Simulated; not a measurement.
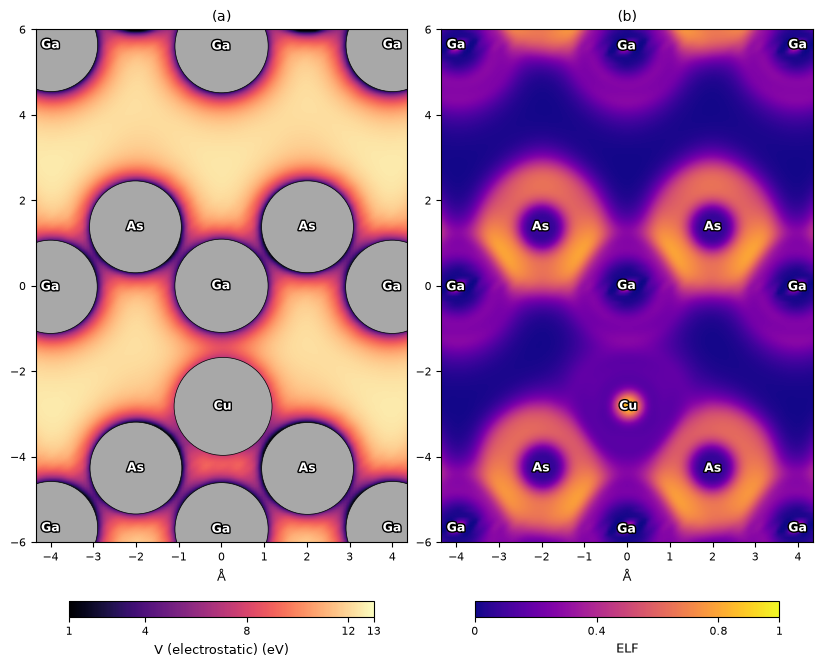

The picture shows: Ga₈CuAs₈ (cell with a defect). (a) electrostatic potential (local pseudopotential plus Hartree) felt by an electron; (b) electron localisation function on the (101̄) plane of the calculation cell. Grey discs cover the atomic cores in the potential map.

Computed without spin polarisation; PAW files of the earlier set (soft_1).

Theory: DFT PBEsol, scalar-relativistic, plane waves, PAW.

Core electrons are frozen (PAW), and the valence fields are smoothed inside the atomic spheres.

Describe what can be read from this map.

- The plane passes through Ga, As and Cu nuclei.
- Ga–As (2.43 Å): the ELF peaks at about 0.80 between the atoms.
- Cu–As (2.45 Å): the ELF is about 0.35 at the midpoint.
- Cu–As (2.50 Å): the ELF is about 0.35 at the midpoint.
- The features right at Cu lie inside the PAW spheres, where the map follows smoothed inner orbitals and isn't to be read closely.
- Outside the cores the potential energy rises away from the atoms and is highest about 2.4 Å from the nearest atoms; its zero is arbitrary.

Run time: the PBEsol relaxation behind this (17 atoms in its input) took 40 s of wall time on 2 threads of Arm Neoverse V1, with a peak memory of 1.1 GiB. Command: `dft run input.yaml --threads 2 --pin off --max-ram 5120MiB --backend cpu --events-out ev --progress --plain --runs-dir out`. The host was shared, and the program was a development build.
